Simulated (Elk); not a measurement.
# Si: optical-spectrum calculation (part 2 of 2)

Si (Fmmm, 4 atoms in the cell); DFT, PBE, all-electron APW+lo, Dirac cores, scalar-relativistic bands with second-variational spin-orbit coupling (Elk 11.2.3 (patched build)); R·Gmax 8, 9×9×9 k-mesh. The structure derives from a Materials Project entry. It belongs to a series of runs on one base structure; here: absorption at the Si L2,3 edge.

Geometry of the input (Å; fractional positions):
```
0.0000  2.6599  4.6432
2.4223  0.0000  4.6432
2.4223  2.6599  0.0000
Si 0.7274  0.2726  0.7274
Si 0.2726  0.7274  0.2726
Si 0.7798  0.7798  0.2202
Si 0.2202  0.2202  0.7798
```

INFO.OUT, continued
```
Energies :
 Fermi                       :     0.24557844624351
 sum of occupied eigenvalues :     -631.54206783817
 electron kinetic            :      1162.5382509374
 core electron kinetic       :      848.02578281941
 Coulomb                     :     -2239.8431176281
 Coulomb potential           :     -1682.9607978106
 nuclear-nuclear             :     -240.47065238435
 electron-nuclear            :     -2321.0624911196
 Hartree                     :      321.69002587581
 Madelung                    :     -1398.3627187228
 xc potential                :     -111.11952096501
 xc effective B-field        :    -0.39516891503199E-12
 external B-field            :      0.0000000000000
 exchange                    :     -81.306916464225
 correlation                 :     -2.2615196394335
 electron entropic           :    -0.12200120357585E-01
 total energy                :     -1160.8855029147
 (external B-field energy excluded from total)

Charges :
 core                        :    16.00000000
 valence                     :    40.00000000
 interstitial                :    8.144792182
 muffin-tins (core leakage)
  species : 1 (Si)
   atom 1                    :    12.01290820     (  0.2136004588E-03)
   atom 2                    :    12.01290820     (  0.2136004588E-03)
   atom 3                    :    11.91469571     (  0.2123228477E-03)
   atom 4                    :    11.91469571     (  0.2123228477E-03)
 total in muffin-tins        :    47.85520782
 total calculated charge     :    55.99902942
 total charge                :    56.00000000
 error                       :   0.9705835133E-03

Moments :
 interstitial                :  -0.1763994249E-26 -0.3896062371E-18  0.1072412293E-25
 muffin-tins
  species : 1 (Si)
   atom 1                    :    0.000000000       0.000000000     -0.7623882830E-22
   atom 2                    :  -0.2012594388E-38 -0.1257667333E-39 -0.7623882830E-22
   atom 3                    :   0.8765860825E-21   0.000000000      0.1984872210E-23
   atom 4                    :   0.8765860825E-21  0.1039693018E-37  0.1984872210E-23
 total in muffin-tins        :   0.1753172165E-20  0.1027116344E-37 -0.1485079122E-21
 total moment                :   0.1753170401E-20 -0.3896062371E-18 -0.1484971881E-21

┌─────────────────┐
│ Loop number : 2 │
└─────────────────┘

Energies :
 Fermi                       :     0.24633682697881
 sum of occupied eigenvalues :     -631.50713935100
 electron kinetic            :      1161.1117106775
 core electron kinetic       :      847.50917318255
 Coulomb                     :     -2239.8433215127
 Coulomb potential           :     -1682.9585921005
 nuclear-nuclear             :     -240.47065238435
 electron-nuclear            :     -2321.0644798287
 Hartree                     :      321.69181070032
 Madelung                    :     -1398.3640254624
 xc potential                :     -109.66025792804
 xc effective B-field        :    -0.39525903073802E-12
 external B-field            :      0.0000000000000
 exchange                    :     -81.307035774485
 correlation                 :     -2.2615110654742
 electron entropic           :    -0.12201536181022E-01
 total energy                :     -1162.3123592113
 (external B-field energy excluded from total)

Charges :
 core                        :    16.00000000
 valence                     :    40.00000000
 interstitial                :    8.144238594
 muffin-tins (core leakage)
  species : 1 (Si)
   atom 1                    :    12.01229696     (  0.2135585721E-03)
   atom 2                    :    12.01229696     (  0.2135585721E-03)
   atom 3                    :    11.91558374     (  0.2122584796E-03)
   atom 4                    :    11.91558374     (  0.2122584796E-03)
 total in muffin-tins        :    47.85576141
 total calculated charge     :    55.99903025
 total charge                :    56.00000000
 error                       :   0.9697538426E-03

Moments :
 interstitial                :  -0.1027054549E-25 -0.3897052944E-18  0.1668046505E-25
 muffin-tins
  species : 1 (Si)
   atom 1                    :    0.000000000       0.000000000      0.1683033843E-22
   atom 2                    :   0.4442965014E-39  0.2776402434E-40  0.1683033843E-22
   atom 3                    :   0.4259280212E-21   0.000000000      0.1404820435E-21
   atom 4                    :   0.4259280212E-21  0.5281961245E-38  0.1404820435E-21
 total in muffin-tins        :   0.8518560424E-21  0.5309725269E-38  0.3146247639E-21
 total moment                :   0.8518457719E-21 -0.3897052944E-18  0.3146414443E-21

RMS change in Kohn-Sham potential (target) :   0.4087442197     (  0.1000000000E-05)
Absolute change in total energy (target)   :    1.426856297     (  0.1000000000E-04)

[... loops left out ...]

┌──────────────────┐
│ Loop number : 16 │
└──────────────────┘

Energies :
 Fermi                       :     0.33345254817350
 sum of occupied eigenvalues :     -627.30672773977
 electron kinetic            :      1163.2616462336
 core electron kinetic       :      847.83098103998
 Coulomb                     :     -2239.7765526575
 Coulomb potential           :     -1682.6220200166
 nuclear-nuclear             :     -240.47065238435
 electron-nuclear            :     -2321.1972122388
 Hartree                     :      321.89131196570
 Madelung                    :     -1398.4655426492
 xc potential                :     -107.94635395680
 xc effective B-field        :    -0.38222375277206E-12
 external B-field            :      0.0000000000000
 exchange                    :     -81.316165584128
 correlation                 :     -2.2606681000623
 electron entropic           :    -0.12340420461690E-01
 total energy                :     -1160.1040805285
 (external B-field energy excluded from total)

Charges :
 core                        :    16.00000000
 valence                     :    40.00000000
 interstitial                :    8.082746194
 muffin-tins (core leakage)
  species : 1 (Si)
   atom 1                    :    12.00532439     (  0.2088211073E-03)
   atom 2                    :    12.00532439     (  0.2088211073E-03)
   atom 3                    :    11.95330251     (  0.2072156008E-03)
   atom 4                    :    11.95330251     (  0.2072156008E-03)
 total in muffin-tins        :    47.91725381
 total calculated charge     :    55.99911558
 total charge                :    56.00000000
 error                       :   0.8844155695E-03

Moments :
 interstitial                :  -0.2774889835E-23 -0.3976371081E-18 -0.4518932781E-24
 muffin-tins
  species : 1 (Si)
   atom 1                    :    0.000000000       0.000000000     -0.1068944120E-22
   atom 2                    :  -0.2821857294E-39 -0.1763374556E-40 -0.1068944120E-22
   atom 3                    :  -0.7634430474E-21   0.000000000      0.2213089563E-23
   atom 4                    :  -0.7634430474E-21 -0.9048471346E-38  0.2213089563E-23
 total in muffin-tins        :  -0.1526886095E-20 -0.9066105092E-38 -0.1695270327E-22
 total moment                :  -0.1529660985E-20 -0.3976371081E-18 -0.1740459655E-22

RMS change in Kohn-Sham potential (target) :   0.3947616869E-08 (  0.1000000000E-05)
Absolute change in total energy (target)   :   0.3080916713E-05 (  0.1000000000E-04)

Convergence targets achieved

┌──────────────────┐
│ Loop number : 17 │
└──────────────────┘

Energies :
 Fermi                       :     0.33345254894287
 sum of occupied eigenvalues :     -627.30672761673
 electron kinetic            :      1163.2616463706
 core electron kinetic       :      847.83098109102
 Coulomb                     :     -2239.7765526753
 Coulomb potential           :     -1682.6220200419
 nuclear-nuclear             :     -240.47065238435
 electron-nuclear            :     -2321.1972122435
 Hartree                     :      321.89131195250
 Madelung                    :     -1398.4655426544
 xc potential                :     -107.94635394538
 xc effective B-field        :    -0.38222376276034E-12
 external B-field            :      0.0000000000000
 exchange                    :     -81.316165583311
 correlation                 :     -2.2606681004410
 electron entropic           :    -0.12340420479975E-01
 total energy                :     -1160.1040804090
 (external B-field energy excluded from total)

Charges :
 core                        :    16.00000000
 valence                     :    40.00000000
 interstitial                :    8.082746199
 muffin-tins (core leakage)
  species : 1 (Si)
   atom 1                    :    12.00532439     (  0.2088211078E-03)
   atom 2                    :    12.00532439     (  0.2088211078E-03)
   atom 3                    :    11.95330251     (  0.2072156013E-03)
   atom 4                    :    11.95330251     (  0.2072156013E-03)
 total in muffin-tins        :    47.91725380
 total calculated charge     :    55.99911558
 total charge                :    56.00000000
 error                       :   0.8844155603E-03

Moments :
 interstitial                :  -0.1362520724E-23 -0.3976518460E-18  0.5253108649E-23
 muffin-tins
  species : 1 (Si)
   atom 1                    :    0.000000000       0.000000000     -0.1534114265E-21
   atom 2                    :  -0.4049838945E-38 -0.2530738520E-39 -0.1534114265E-21
   atom 3                    :  -0.8085428671E-22   0.000000000      0.1564436137E-21
   atom 4                    :  -0.8085428671E-22 -0.7006110671E-39  0.1564436137E-21
 total in muffin-tins        :  -0.1617085734E-21 -0.9536849191E-39  0.6064374542E-23
 total moment                :  -0.1630710941E-21 -0.3976518460E-18  0.1131748319E-22

┌──────────────────────────────┐
│ Self-consistent loop stopped │
└──────────────────────────────┘

Warning : core states of species 1 leak from the muffin-tin :   0.2088211078E-03

Wrote STATE.OUT
```

File EVALCORE.OUT
```
Species :    1 (Si), atom :    1
 n =  1, l =  0, k =  1 :   -65.10044275
 n =  2, l =  0, k =  1 :   -4.602706582

Species :    1 (Si), atom :    2
 n =  1, l =  0, k =  1 :   -65.10044275
 n =  2, l =  0, k =  1 :   -4.602706582

Species :    1 (Si), atom :    3
 n =  1, l =  0, k =  1 :   -65.10537353
 n =  2, l =  0, k =  1 :   -4.606116529

Species :    1 (Si), atom :    4
 n =  1, l =  0, k =  1 :   -65.10537353
 n =  2, l =  0, k =  1 :   -4.606116529
```

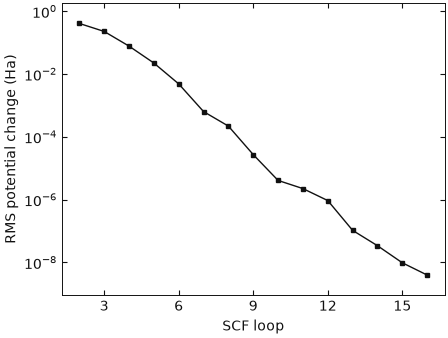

*Convergence of the self-consistent field: RMS potential change against the SCF loop.*

The residual falls at every step.

Summary

```json
{"quantity": "outcome", "value": "converged"}
{"quantity": "space group (tolerance 0.01 Å)", "value": "Fmmm (69)"}
{"quantity": "total energy", "value": "−1160.104080 hartree"}
{"quantity": "Fermi energy", "value": "0.333453 hartree"}
{"quantity": "hardware", "value": "1 thread of Arm Neoverse N1, 54 GiB of memory available, shared host"}
{"quantity": "wall time", "value": "45 min"}
{"quantity": "peak memory", "value": "0.47 GiB"}
```

Notes

Warnings of the run: spin-orbit splittings by the second variation are low, by 9 per cent in xenon's p shell and 22 in radon's: local-orbitals by j (lorbdm 7 and 8, zora) mend levels alone; core states of species 1 leak from the muffin-tin.
